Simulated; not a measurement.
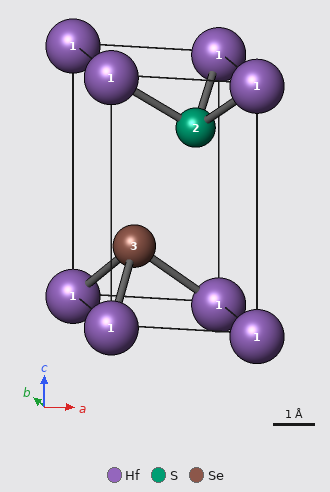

**Figure 1.** The starting structure (ball-and-stick view of the cell of the calculation, seen slightly off an axis; atoms are numbered from 1 in the order of the input).

**Run report: HfSeS, geometry relaxation (part 1 of 2)**

System: HfSeS (3 atoms in the cell).
Method: DFT PBE, scalar-relativistic, plane waves, PAW, no spin polarisation.

The structure derives from a Materials Project entry. Figures and captions count atoms from 1; the log counts them from 0 in places.

## Input file
```yaml
crystal:
  lattice:
    - [3.7020407655, 0.0, 0.0]
    - [-1.8510203828, 3.2060613488, 0.0]
    - [0.0, 0.0, 6.2831612907]
  atoms:
    - { symbol: Hf, position: [0.0, 0.0, 0.98812109] }
    - { symbol: S, position: [0.6666666667, 0.3333333333, 0.76939465] }
    - { symbol: Se, position: [0.3333333333, 0.6666666667, 0.24248426] }
basis:
  ecutwfc: 420
  ecutrho_ratio: 4
kpoints:
  mp_grid: { grid: [10, 10, 6] }
hamiltonian:
  xc: pbe
scf:
  occupations: { method: gaussian, width: 0.05 }
output:
  forces: true
  stress: true
  eigenvalues: true
relax:
  f_tol: 0.01
  max_steps: 60
  cell: { stress_tol: 0.04 }
```

Run on 8 threads of Arm Neoverse N1, 24 GiB of memory available, shared host.

Command:
```bash
dft run input.yaml --threads 8 --pin off --max-ram 15360MiB --backend cpu --events-out ev --progress --plain --runs-dir out
```

## Output
```
Engine: dft, aarch64-unknown-linux-gnu
Pseudopotentials: kind: paw
Pseudopotential: Hf, paw, valence charge 26, recommended cutoff 420 eV (normal), Hf.paw
Pseudopotential: S, paw, valence charge 6, recommended cutoff 420 eV (normal), S.paw
Pseudopotential: Se, paw, valence charge 16, recommended cutoff 420 eV (normal), Se.paw
Functional definition: PBE
  parameter kappa = 0.804
  parameter beta = 0.06672455060314922
  exchange = pbe_x(kappa = kappa, mu = beta*pi^2/3)
  correlation = pbe_c(beta = beta)
Crystal: 3 atoms, lattice volume = 74.575 Å³
Basis set: ecut = 420 eV, 1461 PW (Γ), exchange–correlation on 50×50×90 points (8 copies of the dense FFT grid, shifted against one another)
Bands: 29, of which v1, the nominal top of the filled ones, is band 24 counted from 1 (23 counted from 0)
Symmetry: 6 space group operations
Space group: P3m1 (ITA 156), of the structure as read, at distance tolerance 4.2e-5 Å
k-points: 72 of 600 (time reversal used)
Non-local potential: Hf, projectors of the file, l = 0: 3, l = 1: 2, l = 2: 2, l = 3: 3
Non-local potential: S, projectors of the file, l = 0: 2, l = 1: 2, l = 2: 2
Non-local potential: Se, projectors of the file, l = 0: 2, l = 1: 2, l = 2: 3, l = 3: 1
PAW form: soft (Blöchl's): semilocal exchange-correlation on the pseudo side does not see the compensation charge
PAW one-centre angular grid: Hf, 590 points (default); XC on 64 Gauss nodes
PAW one-centre angular grid: S, 110 points (default); XC on 64 Gauss nodes
PAW one-centre angular grid: Se, 590 points (default); XC on 64 Gauss nodes
Initial density: superposition of atomic densities (neutral atoms: chi_scale 0, normalization atom), corrected by the library's trained network
Initial wavefunctions: pseudopotential atomic-orbital guess
Functional: x = pbe(κ = 0.804, μ = 0.2195149727645171), c = pbe(β = 0.06672455060314922)
SCF iter   1: F=—  HF=-22096.856534 eV  |F-HF|=—  |Δ(HF+E_count)|=         —  Δρ=1.48e-3  dr2=1.36e-3  ethr=1.77e-3  ⟨swp⟩=5.7  Hψ=7957  notcnv=0
preconditioner: auto → Resta (q_TF=auto, 2.535 Å⁻¹)  ε∞=4.8  [insulator: Δε(μ)=0.784 eV  Ē_g=12.062 eV  σ=0.050 eV  W_gap=1.00  n_scr=22 (ndim 8)  ℏωp=23.6 eV  f_vac=0.152  D(μ)=0.00/eV (n_scr^D=0)  ε∞_Penn≈4.8]
SCF iter   2: F=—  HF=-22096.856379 eV  |F-HF|=—  |Δ(HF+E_count)|=   1.55e-4  Δρ=8.94e-4  dr2=3.89e-4  ethr=2.83e-6  ⟨swp⟩=2.4  Hψ=3982  notcnv=0
SCF iter   3: F=—  HF=-22096.856657 eV  |F-HF|=—  |Δ(HF+E_count)|=   2.78e-4  Δρ=2.09e-4  dr2=8.88e-5  ethr=8.11e-7  ⟨swp⟩=2.8  Hψ=3504  notcnv=0
SCF iter   4: F=—  HF=-22096.856600 eV  |F-HF|=—  |Δ(HF+E_count)|=   5.73e-5  Δρ=8.12e-5  dr2=9.55e-6  ethr=1.85e-7  ⟨swp⟩=2.2  Hψ=3667  notcnv=0
SCF iter   5: F=—  HF=-22096.856605 eV  |F-HF|=—  |Δ(HF+E_count)|=   5.60e-6  Δρ=2.69e-5  dr2=7.27e-7  ethr=1.99e-8  ⟨swp⟩=2.1  Hψ=2695  notcnv=0
SCF iter   6: F=—  HF=-22096.856606 eV  |F-HF|=—  |Δ(HF+E_count)|=   8.95e-7  Δρ=1.22e-5  dr2=1.73e-7  ethr=1.52e-9  ⟨swp⟩=2.0  Hψ=3672  notcnv=0
SCF iter   7: F=-22096.856606 eV  HF=-22096.856606 eV  |F-HF|=2.90e-8  |Δ(HF+E_count)|=   2.03e-7  Δρ=7.11e-6  dr2=5.88e-8  ethr=2.08e-10  ⟨swp⟩=8.4  Hψ=8885  notcnv=0
SCF 1 converged in 7 iterations: F = -22096.856606 eV  dr2 = 5.88e-8
  greatest PAW one-centre occupation: 1.000 electrons in one spin orbital (limit 2), on the Se atom at site 2 (counted from 0), in its partial waves of l = 2
relax step   1: F+E_penalty+E_count = -22096.85660620 eV  Δ(F+E_penalty+E_count) = +0.000e0 eV  max|allowed force component| = 3.161e-1 eV/Å  Δτ_max = 0.0000 Å  P = +1.793 GPa  Ω = 74.575 Å³  (7 SCF iters, dr2 threshold 1.00e-7 eV, accepted)
Crystal: 3 atoms, lattice volume = 76.425 Å³
Basis set: ecut = 420 eV, 1485 PW (Γ), exchange–correlation on 50×50×90 points (8 copies of the dense FFT grid, shifted against one another)
Initial density: handed on by an earlier stage of this run
Initial wavefunctions: those handed on with the density
iter 1 solved again at ethr=3.74e-5 eV; its pass at ethr=3.10e-3 eV (dr2=1.80e-2 eV) is discarded
SCF iter   1: F=—  HF=-22096.850862 eV  |F-HF|=—  |Δ(HF+E_count)|=         —  Δρ=4.53e-3  dr2=1.78e-2  ethr=3.74e-5  ⟨swp⟩=1.0  Hψ=10925  notcnv=0
preconditioner: auto → Resta (q_TF=auto, 2.525 Å⁻¹)  ε∞=4.8  [insulator: Δε(μ)=0.649 eV  Ē_g=11.951 eV  σ=0.050 eV  W_gap=1.00  n_scr=22 (ndim 8)  ℏωp=23.3 eV  f_vac=0.149  D(μ)=0.00/eV (n_scr^D=0)  ε∞_Penn≈4.8]
SCF iter   2: F=—  HF=-22096.846403 eV  |F-HF|=—  |Δ(HF+E_count)|=   4.46e-3  Δρ=2.08e-3  dr2=2.51e-3  ethr=3.71e-5  ⟨swp⟩=2.0  Hψ=2745  notcnv=0
SCF iter   3: F=—  HF=-22096.845848 eV  |F-HF|=—  |Δ(HF+E_count)|=   5.55e-4  Δρ=6.40e-4  dr2=4.61e-4  ethr=5.22e-6  ⟨swp⟩=2.0  Hψ=4061  notcnv=0
SCF iter   4: F=—  HF=-22096.845722 eV  |F-HF|=—  |Δ(HF+E_count)|=   1.26e-4  Δρ=3.39e-4  dr2=1.02e-4  ethr=9.61e-7  ⟨swp⟩=2.0  Hψ=3816  notcnv=0
SCF iter   5: F=—  HF=-22096.845670 eV  |F-HF|=—  |Δ(HF+E_count)|=   5.19e-5  Δρ=1.11e-4  dr2=1.34e-5  ethr=2.12e-7  ⟨swp⟩=2.0  Hψ=3148  notcnv=0
SCF iter   6: F=—  HF=-22096.845673 eV  |F-HF|=—  |Δ(HF+E_count)|=   2.36e-6  Δρ=3.23e-5  dr2=9.74e-7  ethr=2.79e-8  ⟨swp⟩=2.0  Hψ=3616  notcnv=0
SCF iter   7: F=-22096.845674 eV  HF=-22096.845673 eV  |F-HF|=1.69e-7  |Δ(HF+E_count)|=   8.98e-7  Δρ=1.29e-5  dr2=1.54e-7  ethr=6.25e-10  ⟨swp⟩=6.0  Hψ=9484  notcnv=0
SCF 2 converged in 7 iterations: F = -22096.845674 eV  dr2 = 1.54e-7
relax step   2: F+E_penalty+E_count = -22096.84567361 eV  Δ(F+E_penalty+E_count) = +1.093e-2 eV  max|allowed force component| = 6.420e-1 eV/Å  Δτ_max = 0.0416 Å  P = -1.720 GPa  Ω = 76.425 Å³  energy of the carried Pulay correction = -2.606e-4 eV  (7 SCF iters, dr2 threshold 3.00e-7 eV, rejected (line search))
Crystal: 3 atoms, lattice volume = 75.759 Å³
iter 1 solved again at ethr=1.33e-5 eV; its pass at ethr=3.10e-3 eV (dr2=6.37e-3 eV) is discarded
SCF iter   1: F=—  HF=-22096.869537 eV  |F-HF|=—  |Δ(HF+E_count)|=         —  Δρ=3.54e-3  dr2=6.32e-3  ethr=1.33e-5  ⟨swp⟩=1.1  Hψ=9811  notcnv=0
preconditioner: auto → Resta (q_TF=auto, 2.528 Å⁻¹)  ε∞=4.8  [insulator: Δε(μ)=0.730 eV  Ē_g=12.020 eV  σ=0.050 eV  W_gap=1.00  n_scr=22 (ndim 8)  ℏωp=23.4 eV  f_vac=0.155  D(μ)=0.00/eV (n_scr^D=0)  ε∞_Penn≈4.8]
SCF iter   2: F=—  HF=-22096.867477 eV  |F-HF|=—  |Δ(HF+E_count)|=   2.06e-3  Δρ=1.65e-3  dr2=1.40e-3  ethr=1.32e-5  ⟨swp⟩=2.2  Hψ=2947  notcnv=0
SCF iter   3: F=—  HF=-22096.867104 eV  |F-HF|=—  |Δ(HF+E_count)|=   3.73e-4  Δρ=2.80e-4  dr2=7.42e-5  ethr=2.91e-6  ⟨swp⟩=2.0  Hψ=4065  notcnv=0
SCF iter   4: F=—  HF=-22096.867072 eV  |F-HF|=—  |Δ(HF+E_count)|=   3.24e-5  Δρ=1.72e-4  dr2=2.85e-5  ethr=1.55e-7  ⟨swp⟩=2.0  Hψ=3816  notcnv=0
SCF iter   5: F=—  HF=-22096.867046 eV  |F-HF|=—  |Δ(HF+E_count)|=   2.59e-5  Δρ=4.47e-5  dr2=2.25e-6  ethr=5.94e-8  ⟨swp⟩=2.0  Hψ=3816  notcnv=0
SCF iter   6: F=—  HF=-22096.867047 eV  |F-HF|=—  |Δ(HF+E_count)|=   1.05e-6  Δρ=1.71e-5  dr2=4.79e-7  ethr=4.68e-9  ⟨swp⟩=2.0  Hψ=3744  notcnv=0
SCF iter   7: F=—  HF=-22096.867047 eV  |F-HF|=—  |Δ(HF+E_count)|=   1.82e-7  Δρ=6.51e-6  dr2=4.31e-8  ethr=9.98e-10  ⟨swp⟩=2.0  Hψ=3744  notcnv=0
SCF iter   8: F=—  HF=-22096.867047 eV  |F-HF|=—  |Δ(HF+E_count)|=   1.35e-8  Δρ=2.20e-6  dr2=4.32e-9  ethr=8.99e-11  ⟨swp⟩=2.0  Hψ=3744  notcnv=0
SCF iter   9: F=—  HF=-22096.867047 eV  |F-HF|=—  |Δ(HF+E_count)|=   7.50e-9  Δρ=6.87e-7  dr2=5.43e-10  ethr=9.00e-12  ⟨swp⟩=2.0  Hψ=3744  notcnv=0
SCF iter  10: F=—  HF=-22096.867047 eV  |F-HF|=—  |Δ(HF+E_count)|=  5.97e-10  Δρ=2.33e-7  dr2=6.47e-11  ethr=1.13e-12  ⟨swp⟩=2.0  Hψ=3798  notcnv=0
SCF iter  11: F=-22096.867047 eV  HF=-22096.867047 eV  |F-HF|=3.64e-12  |Δ(HF+E_count)|=  7.28e-11  Δρ=7.60e-8  dr2=7.28e-12  ethr=1.00e-12  ⟨swp⟩=6.0  Hψ=9599  notcnv=0
SCF 3 converged in 11 iterations: F = -22096.867047 eV  dr2 = 7.28e-12
relax step   3: F+E_penalty+E_count = -22096.86704737 eV  Δ(F+E_penalty+E_count) = -1.044e-2 eV  max|allowed force component| = 2.068e-2 eV/Å  Δτ_max = 0.0060 Å  P = +0.288 GPa  Ω = 75.759 Å³  energy of the carried Pulay correction = -1.675e-4 eV  (11 SCF iters, accepted)
Crystal: 3 atoms, lattice volume = 77.214 Å³
Basis set: ecut = 420 eV, 1521 PW (Γ), exchange–correlation on 50×50×90 points (8 copies of the dense FFT grid, shifted against one another)
iter 1 solved again at ethr=3.79e-5 eV; its pass at ethr=3.10e-3 eV (dr2=1.82e-2 eV) is discarded
SCF iter   1: F=—  HF=-22096.875521 eV  |F-HF|=—  |Δ(HF+E_count)|=         —  Δρ=3.25e-3  dr2=1.81e-2  ethr=3.79e-5  ⟨swp⟩=1.4  Hψ=10899  notcnv=0
preconditioner: auto → Resta (q_TF=auto, 2.520 Å⁻¹)  ε∞=4.7  [insulator: Δε(μ)=0.790 eV  Ē_g=11.998 eV  σ=0.050 eV  W_gap=1.00  n_scr=22 (ndim 8)  ℏωp=23.1 eV  f_vac=0.173  D(μ)=0.00/eV (n_scr^D=0)  ε∞_Penn≈4.7]
SCF iter   2: F=—  HF=-22096.871605 eV  |F-HF|=—  |Δ(HF+E_count)|=   3.92e-3  Δρ=1.33e-3  dr2=1.56e-3  ethr=3.76e-5  ⟨swp⟩=2.0  Hψ=2860  notcnv=0
SCF iter   3: F=—  HF=-22096.871237 eV  |F-HF|=—  |Δ(HF+E_count)|=   3.68e-4  Δρ=4.15e-4  dr2=2.00e-4  ethr=3.25e-6  ⟨swp⟩=2.0  Hψ=3744  notcnv=0
SCF iter   4: F=—  HF=-22096.871200 eV  |F-HF|=—  |Δ(HF+E_count)|=   3.68e-5  Δρ=2.29e-4  dr2=5.49e-5  ethr=4.17e-7  ⟨swp⟩=2.0  Hψ=3816  notcnv=0
SCF iter   5: F=—  HF=-22096.871215 eV  |F-HF|=—  |Δ(HF+E_count)|=   1.49e-5  Δρ=9.08e-5  dr2=1.23e-5  ethr=1.14e-7  ⟨swp⟩=2.0  Hψ=3148  notcnv=0
SCF iter   6: F=—  HF=-22096.871222 eV  |F-HF|=—  |Δ(HF+E_count)|=   6.87e-6  Δρ=3.38e-5  dr2=1.77e-6  ethr=2.57e-8  ⟨swp⟩=2.1  Hψ=3451  notcnv=0
SCF iter   7: F=-22096.871225 eV  HF=-22096.871224 eV  |F-HF|=3.92e-7  |Δ(HF+E_count)|=   1.93e-6  Δρ=1.45e-5  dr2=2.51e-7  ethr=6.25e-10  ⟨swp⟩=6.2  Hψ=10351  notcnv=0
SCF 4 converged in 7 iterations: F = -22096.871225 eV  dr2 = 2.51e-7
relax step   4: F+E_penalty+E_count = -22096.87122454 eV  Δ(F+E_penalty+E_count) = -4.177e-3 eV  max|allowed force component| = 3.477e-2 eV/Å  Δτ_max = 0.0239 Å  P = -0.013 GPa  Ω = 77.214 Å³  energy of the carried Pulay correction = -3.698e-4 eV  (7 SCF iters, dr2 threshold 3.00e-7 eV, accepted)
Crystal: 3 atoms, lattice volume = 79.555 Å³
Basis set: ecut = 420 eV, 1547 PW (Γ), exchange–correlation on 50×50×90 points (8 copies of the dense FFT grid, shifted against one another)
iter 1 solved again at ethr=1.03e-4 eV; its pass at ethr=3.10e-3 eV (dr2=4.96e-2 eV) is discarded
SCF iter   1: F=—  HF=-22096.887920 eV  |F-HF|=—  |Δ(HF+E_count)|=         —  Δρ=5.90e-3  dr2=4.92e-2  ethr=1.03e-4  ⟨swp⟩=2.0  Hψ=11050  notcnv=0
preconditioner: auto → Resta (q_TF=auto, 2.508 Å⁻¹)  ε∞=4.6  [insulator: Δε(μ)=0.803 eV  Ē_g=11.991 eV  σ=0.050 eV  W_gap=1.00  n_scr=22 (ndim 8)  ℏωp=22.8 eV  f_vac=0.196  D(μ)=0.00/eV (n_scr^D=0)  ε∞_Penn≈4.6]
SCF iter   2: F=—  HF=-22096.876456 eV  |F-HF|=—  |Δ(HF+E_count)|=   1.15e-2  Δρ=2.50e-3  dr2=5.10e-3  ethr=1.02e-4  ⟨swp⟩=2.1  Hψ=2868  notcnv=0
SCF iter   3: F=—  HF=-22096.875264 eV  |F-HF|=—  |Δ(HF+E_count)|=   1.19e-3  Δρ=6.65e-4  dr2=4.64e-4  ethr=1.06e-5  ⟨swp⟩=2.0  Hψ=4096  notcnv=0
SCF iter   4: F=—  HF=-22096.875368 eV  |F-HF|=—  |Δ(HF+E_count)|=   1.03e-4  Δρ=2.77e-4  dr2=1.20e-4  ethr=9.66e-7  ⟨swp⟩=2.0  Hψ=3749  notcnv=0
SCF iter   5: F=—  HF=-22096.875423 eV  |F-HF|=—  |Δ(HF+E_count)|=   5.49e-5  Δρ=1.32e-4  dr2=2.41e-5  ethr=2.49e-7  ⟨swp⟩=2.0  Hψ=3466  notcnv=0
SCF iter   6: F=—  HF=-22096.875430 eV  |F-HF|=—  |Δ(HF+E_count)|=   7.75e-6  Δρ=6.22e-5  dr2=6.79e-6  ethr=5.02e-8  ⟨swp⟩=2.0  Hψ=3450  notcnv=0
SCF iter   7: F=—  HF=-22096.875434 eV  |F-HF|=—  |Δ(HF+E_count)|=   3.32e-6  Δρ=2.68e-5  dr2=1.04e-6  ethr=1.42e-8  ⟨swp⟩=2.0  Hψ=3376  notcnv=0
SCF iter   8: F=-22096.875436 eV  HF=-22096.875435 eV  |F-HF|=2.03e-7  |Δ(HF+E_count)|=   1.83e-6  Δρ=1.04e-5  dr2=9.58e-8  ethr=4.24e-10  ⟨swp⟩=6.7  Hψ=10646  notcnv=0
SCF 5 converged in 8 iterations: F = -22096.875436 eV  dr2 = 9.58e-8
relax step   5: F+E_penalty+E_count = -22096.87543566 eV  Δ(F+E_penalty+E_count) = -4.211e-3 eV  max|allowed force component| = 3.183e-3 eV/Å  Δτ_max = 0.0468 Å  P = +0.052 GPa  Ω = 79.555 Å³  energy of the carried Pulay correction = -6.873e-4 eV  (8 SCF iters, dr2 threshold 2.03e-7 eV, accepted)
Crystal: 3 atoms, lattice volume = 80.388 Å³
Basis set: ecut = 420 eV, 1559 PW (Γ), exchange–correlation on 50×50×90 points (8 copies of the dense FFT grid, shifted against one another)
iter 1 solved again at ethr=1.20e-5 eV; its pass at ethr=3.10e-3 eV (dr2=5.75e-3 eV) is discarded
SCF iter   1: F=—  HF=-22096.877335 eV  |F-HF|=—  |Δ(HF+E_count)|=         —  Δρ=1.87e-3  dr2=5.58e-3  ethr=1.20e-5  ⟨swp⟩=1.9  Hψ=9999  notcnv=0
preconditioner: auto → Resta (q_TF=auto, 2.504 Å⁻¹)  ε∞=4.6  [insulator: Δε(μ)=0.777 eV  Ē_g=11.997 eV  σ=0.050 eV  W_gap=1.00  n_scr=22 (ndim 8)  ℏωp=22.7 eV  f_vac=0.201  D(μ)=0.00/eV (n_scr^D=0)  ε∞_Penn≈4.6]
SCF iter   2: F=—  HF=-22096.876107 eV  |F-HF|=—  |Δ(HF+E_count)|=   1.23e-3  Δρ=8.14e-4  dr2=5.46e-4  ethr=1.16e-5  ⟨swp⟩=2.0  Hψ=2659  notcnv=0
SCF iter   3: F=—  HF=-22096.875995 eV  |F-HF|=—  |Δ(HF+E_count)|=   1.12e-4  Δρ=2.21e-4  dr2=6.15e-5  ethr=1.14e-6  ⟨swp⟩=2.0  Hψ=3744  notcnv=0
SCF iter   4: F=—  HF=-22096.875995 eV  |F-HF|=—  |Δ(HF+E_count)|=   4.79e-7  Δρ=1.30e-4  dr2=2.02e-5  ethr=1.28e-7  ⟨swp⟩=2.0  Hψ=3816  notcnv=0
SCF iter   5: F=—  HF=-22096.876001 eV  |F-HF|=—  |Δ(HF+E_count)|=   6.79e-6  Δρ=4.84e-5  dr2=4.78e-6  ethr=4.20e-8  ⟨swp⟩=2.0  Hψ=3148  notcnv=0
SCF iter   6: F=—  HF=-22096.876003 eV  |F-HF|=—  |Δ(HF+E_count)|=   2.08e-6  Δρ=1.95e-5  dr2=6.79e-7  ethr=9.96e-9  ⟨swp⟩=2.0  Hψ=3458  notcnv=0
SCF iter   7: F=—  HF=-22096.876004 eV  |F-HF|=—  |Δ(HF+E_count)|=   7.32e-7  Δρ=8.18e-6  dr2=9.03e-8  ethr=1.41e-9  ⟨swp⟩=2.0  Hψ=3744  notcnv=0
SCF iter   8: F=-22096.876004 eV  HF=-22096.876004 eV  |F-HF|=7.94e-9  |Δ(HF+E_count)|=   1.74e-7  Δρ=2.48e-6  dr2=6.33e-9  ethr=1.11e-10  ⟨swp⟩=6.0  Hψ=10265  notcnv=0
SCF 6 converged in 8 iterations: F = -22096.876004 eV  dr2 = 6.33e-9
relax step   6: F+E_penalty+E_count = -22096.87600436 eV  Δ(F+E_penalty+E_count) = -5.687e-4 eV  max|allowed force component| = 1.509e-2 eV/Å  Δτ_max = 0.0141 Å  P = -0.006 GPa  Ω = 80.388 Å³  energy of the carried Pulay correction = -7.978e-4 eV  (8 SCF iters, dr2 threshold 5.32e-8 eV, accepted)
Crystal: 3 atoms, lattice volume = 81.900 Å³
iter 1 solved again at ethr=4.63e-5 eV; its pass at ethr=3.10e-3 eV (dr2=2.22e-2 eV) is discarded
SCF iter   1: F=—  HF=-22096.881555 eV  |F-HF|=—  |Δ(HF+E_count)|=         —  Δρ=3.61e-3  dr2=2.11e-2  ethr=4.63e-5  ⟨swp⟩=1.0  Hψ=10507  notcnv=0
preconditioner: auto → Resta (q_TF=auto, 2.496 Å⁻¹)  ε∞=4.5  [insulator: Δε(μ)=0.810 eV  Ē_g=11.992 eV  σ=0.050 eV  W_gap=1.00  n_scr=22 (ndim 8)  ℏωp=22.5 eV  f_vac=0.219  D(μ)=0.00/eV (n_scr^D=0)  ε∞_Penn≈4.5]
SCF iter   2: F=—  HF=-22096.876762 eV  |F-HF|=—  |Δ(HF+E_count)|=   4.79e-3  Δρ=1.49e-3  dr2=1.95e-3  ethr=4.40e-5  ⟨swp⟩=2.0  Hψ=2864  notcnv=0
SCF iter   3: F=—  HF=-22096.876261 eV  |F-HF|=—  |Δ(HF+E_count)|=   5.01e-4  Δρ=4.30e-4  dr2=2.50e-4  ethr=4.07e-6  ⟨swp⟩=2.0  Hψ=3843  notcnv=0
SCF iter   4: F=—  HF=-22096.876264 eV  |F-HF|=—  |Δ(HF+E_count)|=   2.85e-6  Δρ=2.21e-4  dr2=7.07e-5  ethr=5.21e-7  ⟨swp⟩=2.0  Hψ=3773  notcnv=0
SCF iter   5: F=—  HF=-22096.876277 eV  |F-HF|=—  |Δ(HF+E_count)|=   1.30e-5  Δρ=8.55e-5  dr2=1.53e-5  ethr=1.47e-7  ⟨swp⟩=2.0  Hψ=3151  notcnv=0
SCF iter   6: F=—  HF=-22096.876277 eV  |F-HF|=—  |Δ(HF+E_count)|=   5.05e-7  Δρ=4.07e-5  dr2=2.94e-6  ethr=3.20e-8  ⟨swp⟩=2.0  Hψ=3636  notcnv=0
SCF iter   7: F=—  HF=-22096.876283 eV  |F-HF|=—  |Δ(HF+E_count)|=   5.74e-6  Δρ=1.88e-5  dr2=4.61e-7  ethr=6.12e-9  ⟨swp⟩=2.0  Hψ=3626  notcnv=0
SCF iter   8: F=—  HF=-22096.876284 eV  |F-HF|=—  |Δ(HF+E_count)|=   9.30e-7  Δρ=6.14e-6  dr2=3.98e-8  ethr=9.60e-10  ⟨swp⟩=2.0  Hψ=2755  notcnv=0
SCF iter   9: F=-22096.876284 eV  HF=-22096.876284 eV  |F-HF|=8.25e-9  |Δ(HF+E_count)|=   6.13e-8  Δρ=1.56e-6  dr2=2.23e-9  ethr=2.96e-11  ⟨swp⟩=5.9  Hψ=9928  notcnv=0
SCF 7 converged in 9 iterations: F = -22096.876284 eV  dr2 = 2.23e-9
```

Run time: the PBE cell relaxation behind this (3 atoms in its input) needed 41 s of wall time on 8 threads of Arm Neoverse N1. The machine was shared, so the time is rough. The program was a development build.
